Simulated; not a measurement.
## Zr2O: 7 runs along one coordinate

System: Zr2O (P4₂22, 6 atoms in the cell).
Method: DFT PBEsol, scalar-relativistic, plane waves, PAW, no spin polarisation.

The 7 runs differ only in the geometry, by a shift of atoms along one path in a fixed cell. The shift s is measured from run 4: Zr1 moves along the Cartesian direction (0.71, −0.71, 0.00), and Zr2, Zr3 and Zr4 with it in fixed proportion. The structure derives from a Materials Project entry.

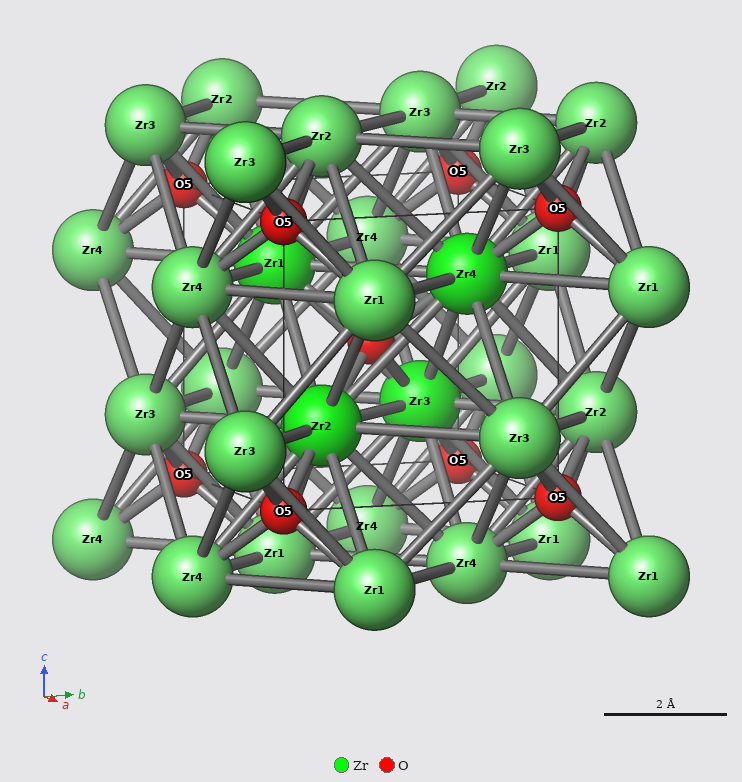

Figure 1. The structure of run 4 (ball-and-stick view of the cell of the calculation, seen slightly off an axis; neighbours outside the cell are drawn fainter; atoms are numbered from 1 in the order of the input). An atom can appear more than once, as a periodic image.

### Input of run 4
```yaml
crystal:
  lattice:
    - [4.8002881848, 0.0, 0.0]
    - [0.0, 4.8002881848, 0.0]
    - [0.0, 0.0, 4.8002881848]
  atoms:
    - { symbol: Zr, position: [0.2647305069, 0.2352694931, 0.75] }
    - { symbol: Zr, position: [0.7352694931, 0.2352694931, 0.25] }
    - { symbol: Zr, position: [0.2647305069, 0.7647305069, 0.25] }
    - { symbol: Zr, position: [0.7352694931, 0.7647305069, 0.75] }
    - { symbol: O, position: [0.0, 0.0, 0.0] }
    - { symbol: O, position: [0.5, 0.5, 0.5] }
basis:
  ecutwfc: 420
kpoints:
  mp_grid: { grid: [10, 10, 10] }
hamiltonian:
  xc: pbesol
scf:
  occupations: { method: gaussian, width: 0.15 }
output:
  forces: true
  stress: true
  eigenvalues: true
```

Command:
```bash
dft run input.yaml --threads 2 --pin off --max-ram 5120MiB --backend cpu --events-out ev --progress --plain --runs-dir out
```

Run 2 differs from it as follows:
```diff
-    - { symbol: Zr, position: [0.2647305069, 0.2352694931, 0.75] }
-    - { symbol: Zr, position: [0.7352694931, 0.2352694931, 0.25] }
-    - { symbol: Zr, position: [0.2647305069, 0.7647305069, 0.25] }
-    - { symbol: Zr, position: [0.7352694931, 0.7647305069, 0.75] }
+    - { symbol: Zr, position: [0.2205389862, 0.2794610138, 0.75] }
+    - { symbol: Zr, position: [0.7794610138, 0.2794610138, 0.25] }
+    - { symbol: Zr, position: [0.2205389862, 0.7205389862, 0.25] }
+    - { symbol: Zr, position: [0.7794610138, 0.7205389862, 0.75] }
```

### Results, with one run withheld

| run | shift s of Zr1 (Å) | free energy per atom, from the lowest run given (meV) | pressure (GPa) | force along the path (eV/Å) |
| --- | --- | --- | --- | --- |
| 1 | −0.5000 | 250.03 | 8.75 | 15.011 |
| 2 | −0.3000 | ? | ? | ? |
| 3 | −0.0500 | 0.08 | 0.10 | 0.049 |
| 4 | 0.0000 | 0.00 | 0.40 | −0.085 |
| 5 | 0.1500 | 36.16 | 2.87 | −3.693 |
| 6 | 0.2000 | 77.58 | 4.38 | −6.409 |
| 7 | 0.2500 | 145.86 | 6.35 | −10.161 |

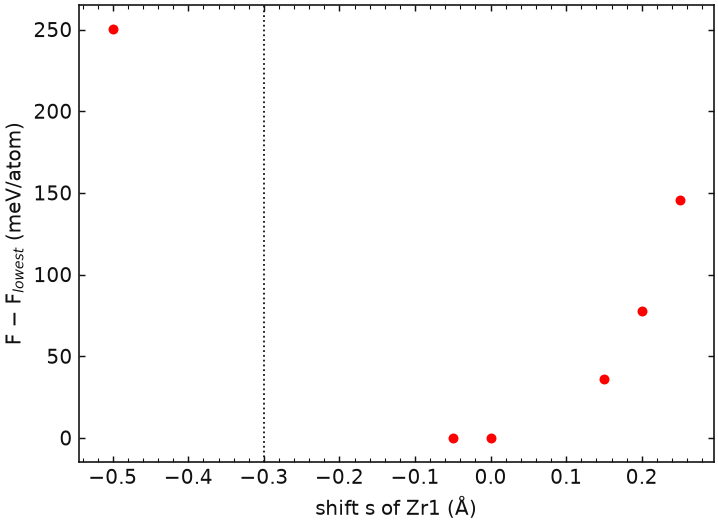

Figure 2. Free energy per atom of the runs given; the dotted line marks run 2.

What should run 2 give?

A cubic polynomial in the coordinate, fitted to the 6 runs given, misses them by at most 5.58 meV per atom. With x = s − 0.0083, it reads F = −6.2279 − 59.672 x + 2187.6 x² + 2583.8 x³ (meV per atom). At run 2 it gives 144.38 meV per atom, and the run itself gives 13.47. The slope of the fit gives a force −dF/ds of 4.031 eV/Å along the path (summed over the atoms that move), and the printed forces give 1.888 eV/Å. The fit has its minimum at s = 0.0216 Å.

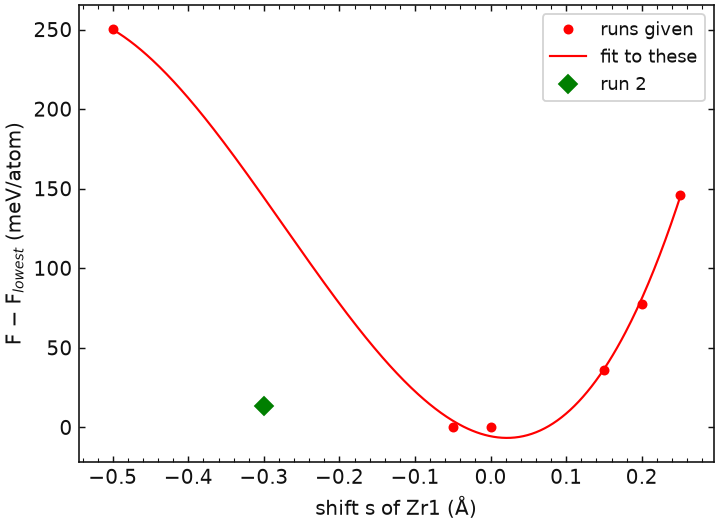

Figure 3. The fit and the withheld run.

### Output, shortened to warnings, some set-up lines, iterations and results (run 2)
```
Basis set: ecut = 420 eV, 2109 PW (Γ), exchange–correlation on 72×72×72 points (8 copies of the dense FFT grid, shifted against one another)
Symmetry: 8 space group operations
k-points: 126 of 1000 (time reversal used)
Initial density: superposition of atomic densities (neutral atoms: chi_scale 0, normalization atom), corrected by the library's trained network
[...]
SCF iter   1: F=—  HF=-17640.917248 eV  |F-HF|=—  |Δ(HF+E_count)|=         —  Δρ=5.89e-3  dr2=3.06e-2  ethr=1.77e-3  ⟨swp⟩=4.1  Hψ=17601  notcnv=0
SCF iter   2: F=—  HF=-17640.912725 eV  |F-HF|=—  |Δ(HF+E_count)|=   4.52e-3  Δρ=3.39e-3  dr2=1.32e-2  ethr=5.10e-5  ⟨swp⟩=1.0  Hψ=5544  notcnv=0
SCF iter   3: F=—  HF=-17640.909899 eV  |F-HF|=—  |Δ(HF+E_count)|=   2.83e-3  Δρ=9.75e-4  dr2=7.19e-4  ethr=2.20e-5  ⟨swp⟩=2.0  Hψ=6022  notcnv=0
SCF iter   4: F=—  HF=-17640.909765 eV  |F-HF|=—  |Δ(HF+E_count)|=   1.34e-4  Δρ=3.89e-4  dr2=1.66e-4  ethr=1.20e-6  ⟨swp⟩=2.0  Hψ=6145  notcnv=0
SCF iter   5: F=—  HF=-17640.909735 eV  |F-HF|=—  |Δ(HF+E_count)|=   3.05e-5  Δρ=9.51e-5  dr2=1.10e-5  ethr=2.77e-7  ⟨swp⟩=2.0  Hψ=5541  notcnv=0
SCF iter   6: F=—  HF=-17640.909758 eV  |F-HF|=—  |Δ(HF+E_count)|=   2.36e-5  Δρ=2.54e-5  dr2=6.70e-7  ethr=1.83e-8  ⟨swp⟩=2.0  Hψ=7686  notcnv=0
SCF iter   7: F=-17640.909758 eV  HF=-17640.909758 eV  |F-HF|=3.42e-10  |Δ(HF+E_count)|=   4.20e-8  Δρ=3.62e-6  dr2=1.09e-8  ethr=1.67e-10  ⟨swp⟩=4.9  Hψ=16237  notcnv=0
SCF 1 converged in 7 iterations: F = -17640.909758 eV  dr2 = 1.09e-8
SCF converged after 7 iterations
Free energy (F): -17640.909758 eV
Harris-Foulkes:  -17640.909758 eV  (|F-HF|=3.42e-10)
Internal energy: -17640.837106 eV  (E = F + TS)
E sigma→0 (E₀):  -17640.873432 eV
Entropy (-TS):   -0.072652 eV (-12.109 meV/atom)
Fermi energy:    12.884586 eV
--- Per-component energies (eV) ---
  E_band       = -435.383766
  E_kinetic    = 1689.171533
  E_local      = -3602.215900  (includes V_loc(G=0)·N_el)
  E_nonlocal   = 422.178152
  E_hartree    = 1201.569422
  E_xc         = -788.530802
  E_vxc        = -949.761943  (∫ρ·V_xc dr)
  E_paw        = -11905.414729  (= ΣΔE_a)
  E_vpaw       = -397.897966  (= ΣTr[D̂ρ^β])
  E_aug_tail   = 0.005095  (compensation charges beyond the density's cutoff)
  E_ewald      = -4658.333336
  E_core_change = 0.733458  (= ΣΔE_core)
  E_smearing   = -0.072652  (= −TS)
  E_closure    = -0.000000  (closes the sum)
  Σ components = -17640.909758   (vs F -17640.909758, Δ=0.00e0)
--- Forces (eV/Å), atoms counted from 1 ---
  atom   1  Zr     0.33374908    -0.33374908     0.00000000
  atom   2  Zr    -0.33374908    -0.33374908     0.00000000
  atom   3  Zr     0.33374908     0.33374908     0.00000000
  atom   4  Zr    -0.33374908     0.33374908     0.00000000
  atom   5  O     -0.00000000     0.00000000     0.00000000
  atom   6  O     -0.00000000     0.00000000     0.00000000
  max |Σ_I F_I| component: 1.39e-16 eV/Å
--- Stress (GPa, compression-positive) ---
        1.516028       0.000000       0.000000
        0.000000       1.516028      -0.000000
        0.000000      -0.000000       2.233220
  P = ⅓ Tr σ = 1.7551 GPa (17.551 kbar)
```

Cost: 7 timed runs behind this (PBEsol single point; inputs of 6 atoms) took 15 to 16 s of wall time each (median 16 s), on 2 threads of Intel Xeon Platinum 8488C (Sapphire Rapids). The hosts were shared, so the times are rough. The program was a development build.
